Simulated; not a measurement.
**A series of single points on BN**

System: BN (Cmcm, 4 atoms in the cell).
Method: DFT r2SCAN, scalar-relativistic, plane waves, PAW, no spin polarisation.

The 7 runs differ only in the geometry, by a strain of the cell at fixed fractional positions. Against run 4, the strain is εxx = η and εyy = −0.98 η. The structure derives from an entry of the Crystallography Open Database.

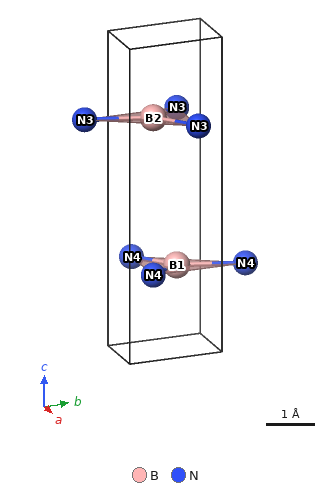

Figure 1. The structure of run 4 (polyhedral view of the cell of the calculation, seen slightly off an axis; polyhedra are completed across the faces of the cell; atoms are numbered from 1 in the order of the input). An atom can appear more than once, as a periodic image.

## Input of run 4
```yaml
crystal:
  lattice:
    - [2.4789517873, 0.0, 0.0]
    - [-1.2394758937, 2.190205631, 0.0]
    - [0.0, 0.0, 6.6612]
  atoms:
    - { symbol: B, position: [0.3333333333, 0.6666666667, 0.25] }
    - { symbol: B, position: [0.6666666667, 0.3333333333, 0.75] }
    - { symbol: "N", position: [0.3333333333, 0.6666666667, 0.75] }
    - { symbol: "N", position: [0.6666666667, 0.3333333333, 0.25] }
basis:
  ecutwfc: 500
kpoints:
  mp_grid: { grid: [12, 12, 4] }
hamiltonian:
  xc: r2scan
scf:
  occupations: { method: gaussian, width: 0.05 }
output:
  forces: true
  stress: true
  eigenvalues: true
```

Command:
```bash
dft run input.yaml --threads 1 --pin off --max-ram 2560MiB --backend cpu --events-out ev --progress --plain --runs-dir out
```

Run 6 differs from it as follows:
```diff
-    - [2.4789517873, 0.0, 0.0]
-    - [-1.2394758937, 2.190205631, 0.0]
+    - [2.5791114554, 0.0, 0.0]
+    - [-1.2895557277, 2.103464814, 0.0]
```

## Results, with one run withheld

```tsv
run	strain parameter η (%)	free energy per atom, from the lowest run given (meV)	pressure (GPa)	gap on the mesh (eV)
1	−3.0303	65.44	1.30	4.36
2	−2.0202	34.85	0.47	4.48
3	−1.0101	13.06	−0.13	4.60
4	0.0000	0.00	−0.49	4.72
5	2.0202	0.00	−0.49	4.77
6	4.0404	?	?	?
7	4.5455	49.10	0.94	4.59
```

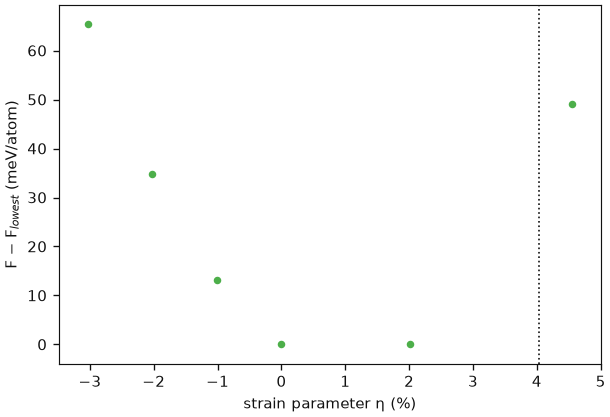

Figure 2. Free energy per atom of the runs given; the dotted line marks run 6.

What should run 6 give?

A cubic polynomial in the coordinate, fitted to the 6 runs given, misses them by at most 0.02 meV per atom. With x = η − 0.0842, it reads F = −0.71589 − 7.9042 x + 4.2784 x² − 0.00087531 x³ (meV per atom). At run 6 it gives 34.92 meV per atom, and the run itself gives 34.89. The fit has its minimum at η = 1.0082 %. The gap on the mesh lies between 4.36 eV (run 1) and 4.77 eV (run 5); run 6 has 4.63 eV. These are gaps of this functional on this mesh, which can miss the band edges; they aren't the measured gap.

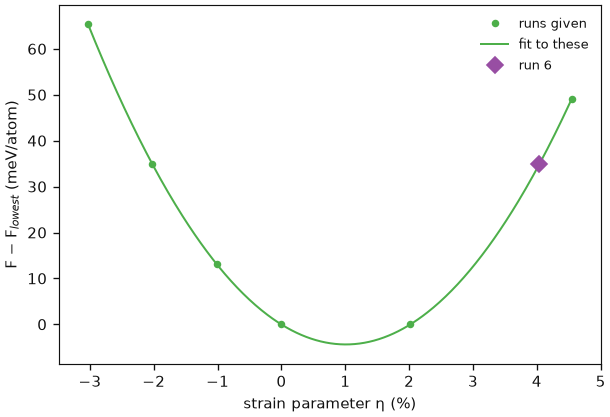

Figure 3. The fit and the withheld run.

## Output, shortened to warnings, some set-up lines, iterations and results (run 6)
```
Basis set: ecut = 500 eV, 915 PW (Γ), exchange–correlation on 80×72×200 points (64 copies of the dense FFT grid, shifted against one another)
Symmetry: 8 space group operations
k-points: 129 of 576
Initial density: superposition of atomic densities (neutral atoms: chi_scale 0, normalization atom), corrected by the library's trained network
[...]
SCF iter   1: F=—  HF=-1087.959663 eV  |F-HF|=—  |Δ(HF+E_count)|=         —  Δρ=8.77e-3  dr2=2.04e-2  dr2_τ=6.96e-1  ethr=1.77e-3  ⟨swp⟩=6.8  Hψ=9872  notcnv=0
SCF iter   2: F=—  HF=-1088.089303 eV  |F-HF|=—  |Δ(HF+E_count)|=   1.30e-1  Δρ=5.15e-3  dr2=4.22e-3  dr2_τ=3.17e-4  ethr=1.28e-4  ⟨swp⟩=2.4  Hψ=4220  notcnv=0
SCF iter   3: F=—  HF=-1088.088986 eV  |F-HF|=—  |Δ(HF+E_count)|=   3.17e-4  Δρ=9.26e-4  dr2=2.21e-4  dr2_τ=1.07e-4  ethr=2.63e-5  ⟨swp⟩=2.8  Hψ=2801  notcnv=0
SCF iter   4: F=—  HF=-1088.088969 eV  |F-HF|=—  |Δ(HF+E_count)|=   1.68e-5  Δρ=2.86e-4  dr2=2.05e-5  dr2_τ=1.76e-6  ethr=1.38e-6  ⟨swp⟩=2.0  Hψ=2442  notcnv=0
SCF iter   5: F=—  HF=-1088.088964 eV  |F-HF|=—  |Δ(HF+E_count)|=   5.57e-6  Δρ=1.04e-4  dr2=2.34e-6  dr2_τ=2.26e-7  ethr=1.28e-7  ⟨swp⟩=2.0  Hψ=2478  notcnv=0
SCF iter   6: F=—  HF=-1088.088964 eV  |F-HF|=—  |Δ(HF+E_count)|=   6.51e-7  Δρ=4.07e-5  dr2=4.05e-7  dr2_τ=8.81e-9  ethr=1.46e-8  ⟨swp⟩=2.1  Hψ=2418  notcnv=0
SCF iter   7: F=-1088.088964 eV  HF=-1088.088964 eV  |F-HF|=1.04e-9  |Δ(HF+E_count)|=   3.96e-8  Δρ=6.94e-6  dr2=1.09e-8  dr2_τ=2.56e-10  ethr=6.25e-10  ⟨swp⟩=5.7  Hψ=7420  …
SCF 1 converged in 7 iterations: F = -1088.088964 eV  dr2 = 1.09e-8
SCF converged after 7 iterations
Free energy (F): -1088.088964 eV
Harris-Foulkes:  -1088.088964 eV  (|F-HF|=1.04e-9)
Internal energy: -1088.088964 eV  (E = F + TS)
E sigma→0 (E₀):  -1088.088964 eV
Fermi energy:    6.847227 eV
--- Per-component energies (eV) ---
  E_band       = -48.051883
  E_kinetic    = 367.393292
  E_local      = -695.962111  (includes V_loc(G=0)·N_el)
  E_nonlocal   = 114.182272
  E_hartree    = 225.689865
  E_xc         = -182.026719
  E_vxc        = -252.420560  (∫ρ·V_xc dr)
  E_paw        = -419.686206  (= ΣΔE_a)
  E_vpaw       = -47.061469  (= ΣTr[D̂ρ^β])
  E_aug_tail   = 0.000040  (compensation charges beyond the density's cutoff)
  E_vtau       = 14.438086  (kinetic-family band-sum trace: ∫τ·v_τ [+ j·A + Jᵃ·Aᵃ] dr)
  E_ewald      = -497.583383
  E_core_change = -0.096013  (= ΣΔE_core)
  E_smearing   = -0.000000  (= −TS)
  E_closure    = -0.000000  (closes the sum)
  Σ components = -1088.088964   (vs F -1088.088964, Δ=0.00e0)
--- Forces (eV/Å), atoms counted from 1 ---
  atom   1  B     -0.00000000    -0.82925478     0.00000000
  atom   2  B      0.00000000     0.82925478    -0.00000000
  atom   3  N     -0.00000000    -0.84118081     0.00000000
  atom   4  N      0.00000000     0.84118081    -0.00000000
  max |Σ_I F_I| component: 0.00e0 eV/Å
--- Stress (GPa, compression-positive) ---
      -22.853201      -0.000000       0.000000
       -0.000000      23.586391       0.000000
        0.000000       0.000000       0.842931
  P = ⅓ Tr σ = 0.5254 GPa (5.254 kbar)
```

Timing: 7 timed runs behind this (r2SCAN single point; inputs of 4 atoms) took 9 to 14 s of wall time each (median 11 s), on one thread of AMD EPYC 7R43 (Zen 3). The hosts were shared, so the times are rough. The program was a development build.
